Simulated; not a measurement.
System: Te₄Mo₃, space group R-3 (No. 148).

The cell holds 14 atoms.

Method: volume and cell lengths of one structure relaxed by several density functionals; plane waves with PAW datasets, Γ-centred k mesh. All runs: no spin polarisation.

```csv
setting,value
occupations,Gaussian
smearing width,0.1 eV
```

The space group named is that of the starting cell.

Predict the volume by functional. The cases: PBE+D3(BJ); PBE; LDA.

LDA gives 24.12 Å³/atom, PBE+D3(BJ) 24.32 Å³/atom and PBE 26.39 Å³/atom.

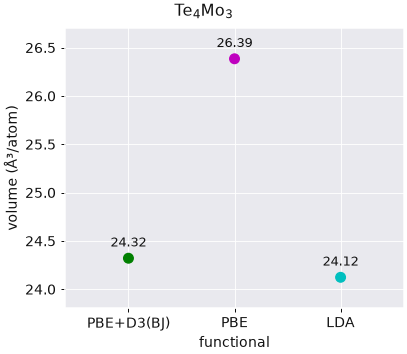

Timing: 3 of the runs behind this (inputs of 14 atoms) took 4.1 to 8.7 min of wall time each, on 4 threads of Arm Neoverse N1. The hosts were shared, so the times are rough. The program was a development build.
